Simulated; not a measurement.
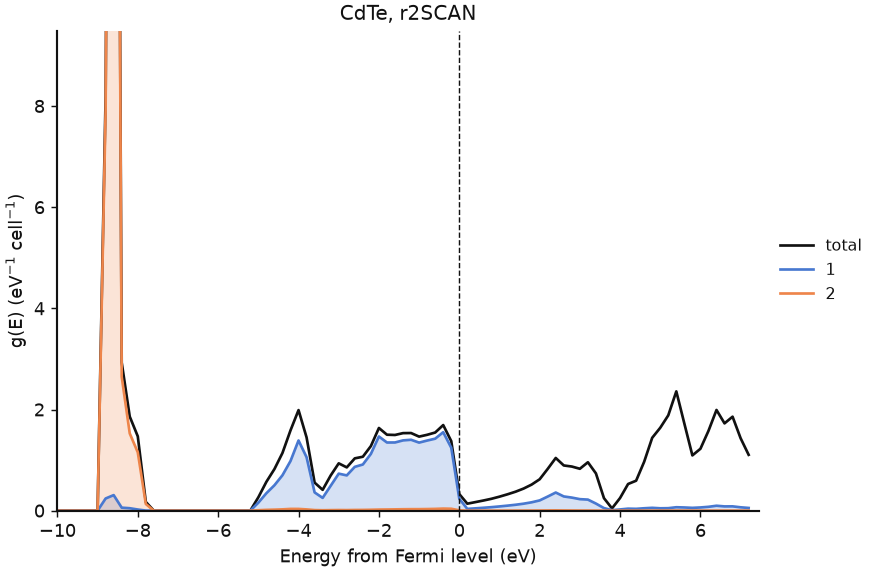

Density of states. Energies are counted from the Fermi level. The partial curves are projected on atomic shells; they sum to less than the total at higher energies, where shells without a projector contribute.

System: CdTe, space group Fm-3m, 2 atoms in the cell.

Computed with an electronic-structure code: DFT, r2SCAN, all-electron LAPW, scalar-relativistic, no spin polarisation, 10×10×10 k mesh, Fermi-Dirac smearing of 0.03 eV.

> The numbered curves are projections. Which is which? The candidates: Cd 4d, Te 5p.

1 is Te 5p; 2 is Cd 4d.

> Metal or insulator, and how many states lie at the Fermi level?

It is a metal. The density of states at the Fermi level isn't well fixed here: it changes fast, and within 0.3 eV it runs from 0.14 to 1.5 per eV and cell.

The run behind this (2 atoms in its input) took 23 s of wall time on one thread (processor not recorded). The program was a development build.
